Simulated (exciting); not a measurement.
Consider Ca.

Input file:

```
<input>
  <title>Ca</title>
  <structure speciespath="./" tshift="false">
    <crystal scale="1">
      <basevect>0.000000000000 5.280272737429 5.280272737429</basevect>
      <basevect>5.280272737429 0.000000000000 5.280272737429</basevect>
      <basevect>5.280272737429 5.280272737429 0.000000000000</basevect>
    </crystal>
    <species speciesfile="Ca.xml" rmt="2.2">
      <atom coord="0.000000000000 0.000000000000 0.000000000000"/>
    </species>
  </structure>
  <groundstate do="fromscratch" ngridk="8 8 8" rgkmax="8.5" gmaxvr="14" lmaxapw="10" lmaxmat="10" lmaxvr="8" stype="Gaussian" swidth="0.00367493" nempty="8" ValenceRelativity="iora*" epsengy="1e-05" epspot="1e-05" maxscl="60" tforce="true" outputlevel="normal">
    <libxc exchange="XC_GGA_X_RPBE" correlation="XC_GGA_C_PBE"/>
  </groundstate>
  <properties>
    <chargedensityplot>
      <plot3d>
        <box grid="20 20 20">
          <origin coord="0 0 0"/>
          <point coord="1 0 0"/>
          <point coord="0 1 0"/>
          <point coord="0 0 1"/>
        </box>
      </plot3d>
    </chargedensityplot>
    <elfplot>
      <plot3d>
        <box grid="20 20 20">
          <origin coord="0 0 0"/>
          <point coord="1 0 0"/>
          <point coord="0 1 0"/>
          <point coord="0 0 1"/>
        </box>
      </plot3d>
    </elfplot>
    <exccplot>
      <plot3d>
        <box grid="20 20 20">
          <origin coord="0 0 0"/>
          <point coord="1 0 0"/>
          <point coord="0 1 0"/>
          <point coord="0 0 1"/>
        </box>
      </plot3d>
    </exccplot>
  </properties>
</input>
```

Run with:

```sh
OMP_NUM_THREADS=1 exciting_smp
```

Below, planes, directions and counts refer to the conventional cell (a = 5.59 Å, b = 5.59 Å, c = 5.59 Å, α = 90.00°, β = 90.00°, γ = 90.00°).

Space group Fm-3m.

Computed with Kohn-Sham DFT of a periodic cell, RPBE, all-electron LAPW+lo, shipped species files (exciting sodium).

Q: Predict the electron density and electron localisation function between the atoms.

A: Ca–Ca (3.95 Å): ρ at the midpoint is about 0.05 e/Å³; the ELF is about 0.35 at the midpoint (no shared electron pair shows on this line).

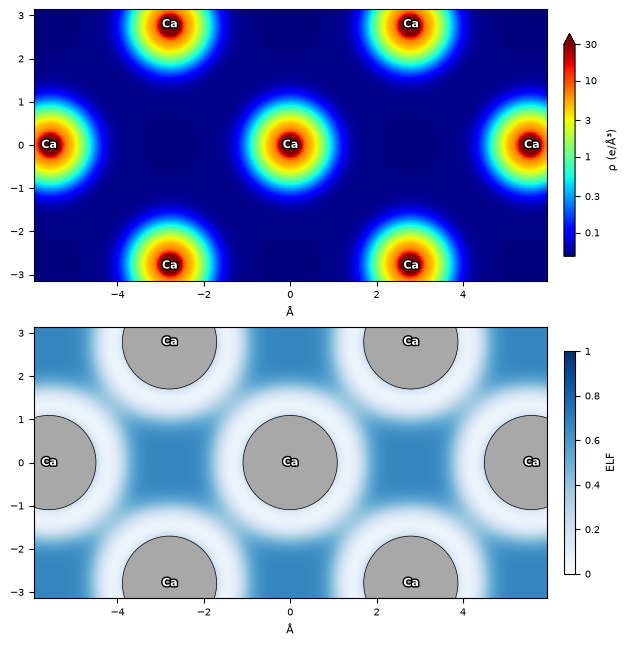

Computed electron density and electron localisation function on the (100) plane of the conventional cell, in this order. Grey discs cover the atomic cores in the ELF map. 

The calculation treats all electrons.

The RPBE single point behind this needed 46 s on one thread of Arm Neoverse V1. The host was shared with other jobs.
